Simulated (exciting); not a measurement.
## A series of single points on Na

System: Na (I4/mmm, 1 atom in the cell).
Method: Kohn-Sham DFT of a periodic cell, PBEsol, all-electron LAPW+lo, shipped species files, no spin polarisation (exciting sodium).

The 7 runs differ only in the geometry, by an even scaling of the cell at fixed fractional positions. The structure derives from a Materials Project entry.

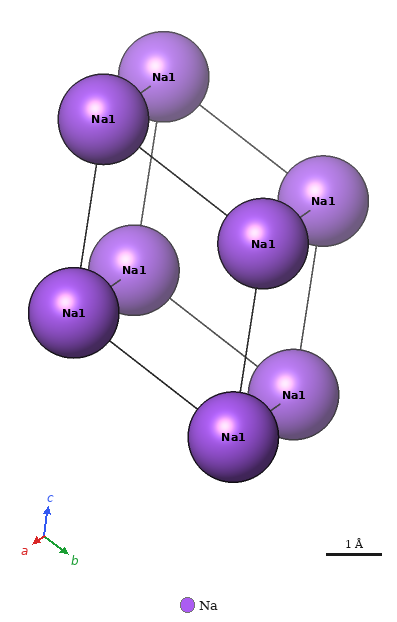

Figure 1. The structure of run 4 (spheres-only view of the cell of the calculation, seen slightly off an axis; atoms are numbered from 1 in the order of the input). An atom can appear more than once, as a periodic image.

### Input of run 4
```
<input>
  <title>Na</title>
  <structure speciespath="./" tshift="false">
    <crystal scale="1">
      <basevect>-3.568352984774 3.568352984774 4.983730640062</basevect>
      <basevect>3.568352984774 -3.568352984774 4.983730640062</basevect>
      <basevect>3.568352984774 3.568352984774 -4.983730640062</basevect>
    </crystal>
    <species speciesfile="Na.xml" rmt="2">
      <atom coord="0.000000000000 0.000000000000 0.000000000000"/>
    </species>
  </structure>
  <groundstate do="fromscratch" ngridk="10 10 10" rgkmax="7.5" gmaxvr="14" lmaxapw="10" lmaxmat="10" lmaxvr="8" xctype="GGA_PBE_SOL" stype="Fermi Dirac" swidth="0.00183747" nempty="8" ValenceRelativity="iora*" epsengy="1e-05" epspot="1e-05" maxscl="60" tforce="true" outputlevel="normal"/>
</input>
```

Command:
```bash
OMP_NUM_THREADS=1 exciting_smp
```

Lattice vectors (Å) and fractional positions of run 4:
```
  -1.888291    1.888291    2.637277
   1.888291   -1.888291    2.637277
   1.888291    1.888291   -2.637277
Na  0.000000  0.000000  0.000000
```

Run 3 has the same physical settings and fractional positions; its lattice vectors (Å) are:
```
  -1.875618    1.875618    2.619576
   1.875618   -1.875618    2.619576
   1.875618    1.875618   -2.619576
```

### Results, with one run withheld

| run | volume per atom (Å³) | free energy per atom, from the lowest run given (meV) |
| --- | --- | --- |
| 1 | 35.357 | 0.96 |
| 2 | 36.110 | 0.00 |
| 3 | 36.862 | ? |
| 4 | 37.614 | 0.86 |
| 5 | 38.367 | 2.30 |
| 6 | 39.119 | 4.34 |
| 7 | 39.871 | 6.90 |

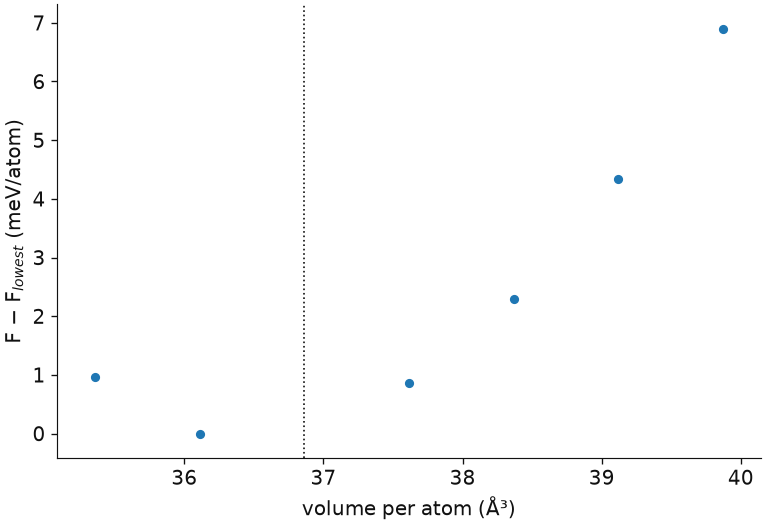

Figure 2. Free energy per atom of the runs given; the dotted line marks run 3.

What should run 3 give?

A cubic polynomial in V^(−2/3) (the Birch–Murnaghan form), fitted to the 6 runs given, misses them by at most 0.03 meV per atom. With x = V^(−2/3) − 0.08897 Å⁻², it reads F = 0.93698 − 1029.5 x + 2.5156e+05 x² + 4.1897e+06 x³ (meV per atom). At run 3 it gives 0.03 meV per atom, and the run itself gives 0.18. The fit has its minimum at 36.476 Å³ per atom, where V d²F/dV² gives 8.91 GPa. Cell shape and fractional positions are held, so this is the stiffness under even scaling; the relaxed bulk modulus wasn't computed.

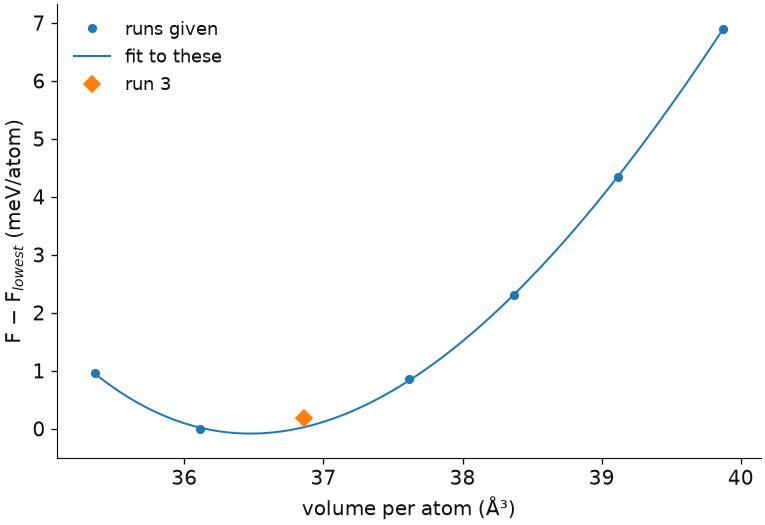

Figure 3. The fit and the withheld run.

### Some lines of the output (run 3)
```
[...]
 DOS at Fermi energy (states/Ha/cell)       :        19.62212409
 Absolute change in total energy   (target) :  0.520764E-04  ( 0.100000E-04)
 Total energy                               :      -162.04648878
 Fermi energy                               :         0.01221522
 DOS at Fermi energy (states/Ha/cell)       :        19.62211500
 Absolute change in total energy   (target) :  0.190248E-04  ( 0.100000E-04)
 Total energy                               :      -162.04648685
 DOS at Fermi energy (states/Ha/cell)       :        19.62212675
 Absolute change in total energy   (target) :  0.192924E-05  ( 0.100000E-04)
 Total energy                               :      -162.04648619
 DOS at Fermi energy (states/Ha/cell)       :        19.62211161
 Absolute change in total energy   (target) :  0.666869E-06  ( 0.100000E-04)
 Total energy                               :      -162.04648622
 DOS at Fermi energy (states/Ha/cell)       :        19.62211331
```

Wall times: PBEsol single point, 74 s; PBEsol equation of state (6 runs), 70 s to 1.9 min each. They ran on one thread of Arm Neoverse V1. Each time covers all that its run computed. The hosts were shared, so the times are rough.
